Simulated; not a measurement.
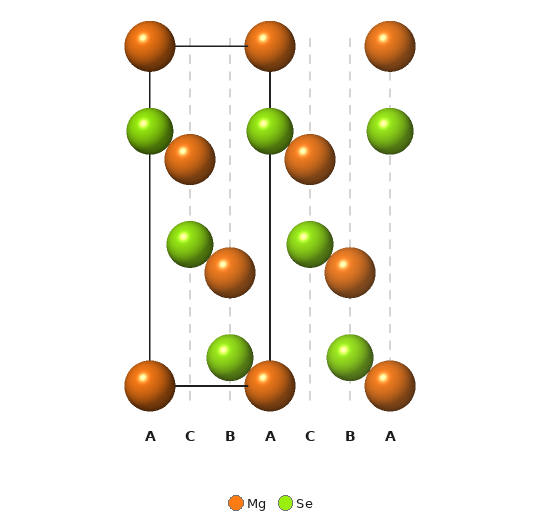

Projection along an edge of the hexagonal mesh, stacking direction [111] upwards. The dashed lines mark the three columns A (0, 0), B (1/3, 2/3) and C (2/3, 1/3). The box is the hexagonal cell of the face-centred cubic lattice. The sequence starts with the first layer at or above the cell's origin.

The compound is MgSe, taken as the input geometry of an electronic-structure calculation (not necessarily at equilibrium).

List the layers of one repeat.

Answer. Mg(A) – Se(B) – Mg(B) – Se(C) – Mg(C) – Se(A) (six layers in 10.28 Å).

How are the Se layers alone stacked?

Answer. Se layers alone: BCA, the cubic close-packed type.

Which positions between or in the Se layers do the other atoms fill?

Answer. Mg: three tetrahedral sites (per hexagonal cell).

What short polytype symbol fits?

Answer. Polytype symbol 3C, the symbol of a tetrahedral polytype (number of double layers in the repeat and lattice).

Run time: the PBEsol single point behind this (16 atoms in its input) needed 3.5 s of wall time on 4 threads (processor not recorded). Launch command: `dft run input.yaml --threads 4 --pin off --max-ram 5120MiB --backend cpu --events-out ev --progress --plain --runs-dir out`. The program was a development build.
